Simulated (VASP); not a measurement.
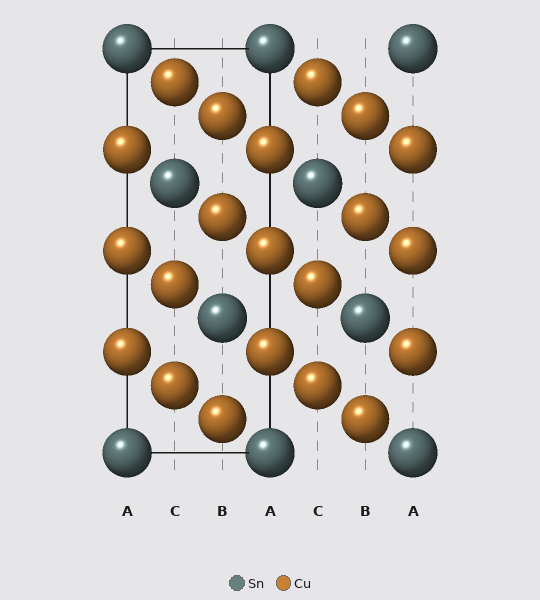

The picture looks along a close-packed row of the hexagonal mesh; [111] points upwards. The dashed lines mark the three columns A (0, 0), B (1/3, 2/3) and C (2/3, 1/3). The box is the hexagonal cell of the face-centred cubic lattice. The sequence starts with the first layer at or above the cell's origin.

The compound is Cu3Sn, taken as a cell listed in the Materials Project, as set up for an electronic-structure calculation.

> List the layers of one repeat.

Sn(A) – Cu(B) – Cu(C) – Cu(A) – Sn(B) – Cu(C) – Cu(A) – Cu(B) – Sn(C) – Cu(A) – Cu(B) – Cu(C) (twelve layers in 10.68 Å).

The PBE single point behind this (4 atoms in its input) took 78 s of wall time on one MPI rank of Intel Xeon Platinum 8375C (Ice Lake). Command: `mpirun -np 1 vasp_std > vasp.out`. The host was shared with other jobs, which can slow a run.
